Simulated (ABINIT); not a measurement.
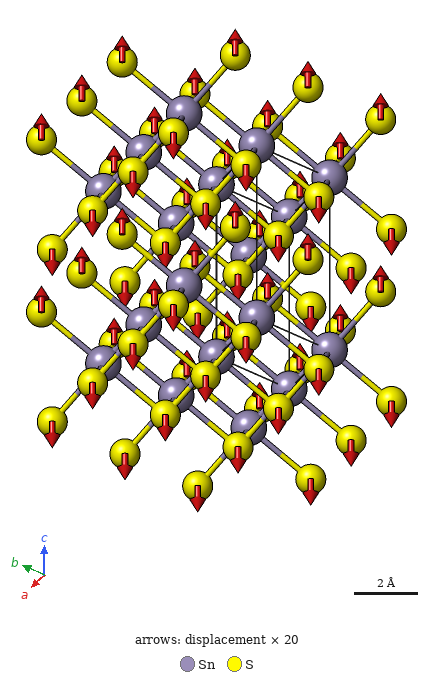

A relaxation of solid SnS$_{2}$ (set up in P-3m1). The starting structure is drawn; red arrows show the displacements (the part carried along by the change of the cell is left out), magnified 20 times.

Style: ball-and-stick. Shown: the cell of the calculation, repeated 2 × 2 × 1 with one cell outlined, from a free direction.

The run lets cell and atoms move.

The calculation used Kohn-Sham DFT of a periodic cell, LDA, JTH PAW LDA v2.0 in ABINIT 10.8.3.

Input
```
# Pseudopotentials
pp_dirpath "./"
pseudos "Sn.LDA_PW-JTH.xml, S.LDA_PW-JTH.xml"

# Structure
acell 3*1.0
rprim
     6.8767133675     0.0000000000     0.0000000000
    -3.4383566838     5.9554084709     0.0000000000
     0.0000000000     0.0000000000    11.0889128993
ntypat 2
znucl 50 16
natom 3
typat 1 2 2
chkprim 0
chksymtnons 0
tolsym 1.0e-6
xred
            0.0            0.0            0.0
            2/3            1/3            3/4
            1/3            2/3            1/4

# Plane-wave basis
ecut 408.170794 eV
pawecutdg 30.0
ecutsm 0.5

# k points
kptopt 1
ngkpt 6 6 4
nshiftk 1
shiftk 0.0 0.0 0.0

# Exchange and correlation
ixc 7

# Bands and occupations
nband 17
occopt 3
tsmear 0.05 eV

# SCF cycle
nstep 80
tolvrs 1.0e-12

# Output
iomode 3
prteig 0
prtebands 0
prtwf 0
prtden 0

# Relaxation
ionmov 22
optcell 2
ntime 50
tolmxf 2.0e-5
dilatmx 1.08
```

Launched with:
```bash
abinit run.abi > log 2>&1
```

**Which element moves most?**

Sulfur: up to 0.045 Å, against 0.000 Å for tin.

**What did the optimiser do to the structure, and how much energy did it gain?**

After 12 geometry steps the energy has fallen by 4.7 meV per cell of the calculation. Largest force component: 0.0016 eV/Å at the start, 0.00064 eV/Å at the end. Pressure: −0.54 GPa at the start and 0.00 GPa at the end. The largest moves relative to the cell, 0.045 Å, are those of S atoms. Sn stays in place. Cell: a = b unchanged at 3.639 Å, c 5.868 → 5.676 Å (−3.3 %). Volume −3.3 %. The space group stays P-3m1 (No. 164). The run took 4.5 min on 1 thread of Arm Neoverse V1 (shared host), peak memory 0.1 GiB.
